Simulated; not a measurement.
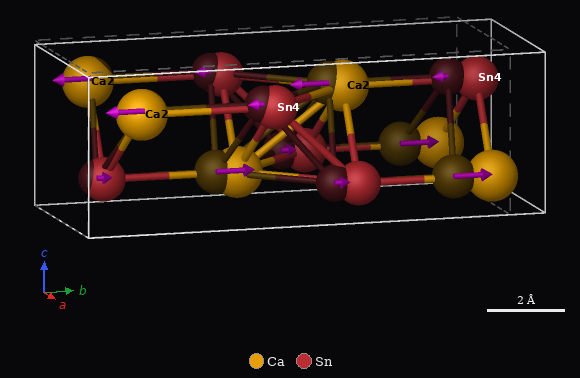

A symmetric starting cell of CaSn, drawn pale, and a changed version of it, drawn solid. The purple arrows show how the atoms are displaced (without the part that the change of the cell carries along), magnified 5 times. Besides, the cell is strained by +8.2 % along b, +1.0 % along a, −2.6 % along c (volume +6.4 %). The picture is a ball-and-stick view of the conventional cell (2 times the calculation's cell), seen slightly off an axis. Lengths and directions refer to the drawn axes.

Method: DFT PBE, scalar-relativistic, plane waves, PAW. Set-up: plane-wave cutoff 420 eV; k-point mesh 10 × 10 × 10; occupations gaussian; smearing width 0.1 eV; no spin polarisation.

Question: How are the atoms displaced, and what does the calculation give?

Answer: Atoms are displaced by up to 0.21 Å (root mean square over those that move 0.16 Å) relative to the cell. No relaxation follows. The starting cell wasn't computed here and needn't be at equilibrium, so pressure and forces aren't due to the change alone. The pressure is −0.9 GPa (not all of it need come from the change, since the unchanged cell can be under pressure at this level too). The principal stresses (compression positive) are 1.4 GPa along c, −0.4 GPa along a, −3.7 GPa along b. The largest forces, 0.59 eV/Å, act on 2 Sn atoms of the calculation's cell. The forces mostly point back along the displacements (cosine −0.88). Near-neighbour distances before and after: Ca–Sn 3.249 → 3.642 Å, Sn–Sn 2.928 → 3.117 Å, Ca–Ca 3.771 → 3.596 Å, Ca–Sn 3.478 → 3.552 Å. The space group stays Cmcm (No. 63).

Cost: the PBE single point behind this (4 atoms in its input) took 87 s on one thread (processor not recorded). The command was `dft run input.yaml --threads 1 --pin off --max-ram 1331MiB --backend cpu --events-out ev --progress --plain --runs-dir out`. The program was a development build.
